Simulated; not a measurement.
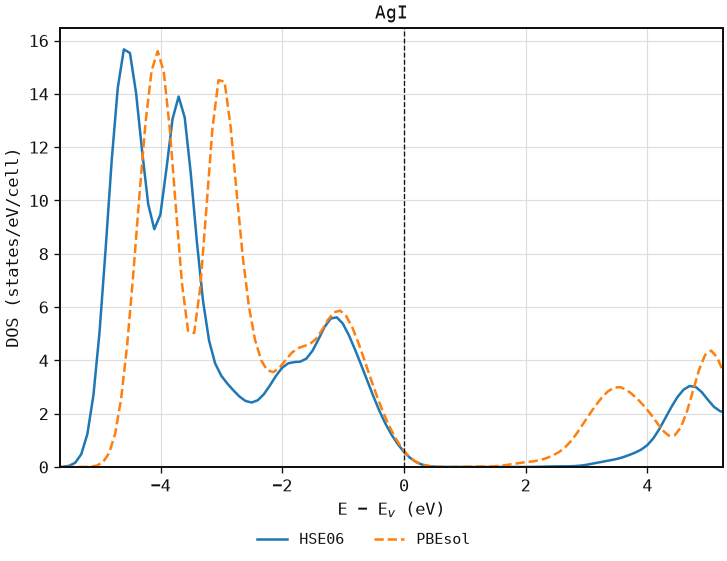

Total densities of states of wurtzite AgI, space group P6_3mc, 4 atoms in the cell (a = 4.590 Å, c = 7.520 Å (hexagonal axes)), by two methods on the same cell. The DOS curves are built from the levels of the k mesh with Gaussians 0.55 eV wide, which also blur the band edges; ripples of that width can come from the mesh. Each is counted from its own valence-band top.

Q: What changes from one method to the other?

A: HSE06 gives a gap of 2.53 eV and PBEsol gives a gap of 1.24 eV. No single filled peak stands out in both curves.

Settings. HSE06: built-in PAW, no spin polarisation, no spin-orbit coupling, 6×6×4 k mesh, 420 eV cutoff, Fermi-Dirac smearing of 0.05 eV. PBEsol: built-in PAW, no spin polarisation, no spin-orbit coupling, 7×7×4 k mesh, 420 eV cutoff, Fermi-Dirac smearing of 0.05 eV.

Gaps are the smallest over all k points computed. Spin-orbit coupling is left out, which matters for I. The PAW data sets were made with another functional. LDA, GGA and most meta-GGA functionals understate gaps.

Wall-clock times with 4 atoms in the input: PBEsol band structure, 12 s on 2 threads of Intel Xeon 6975P-C (Granite Rapids); HSE06 band structure, 2.6 min on one NVIDIA H100 GPU, with 2 threads of AMD EPYC 7R13 (Zen 3). Each time covers all that its run computed. The hosts were shared, so the times are rough. The program was a development build.
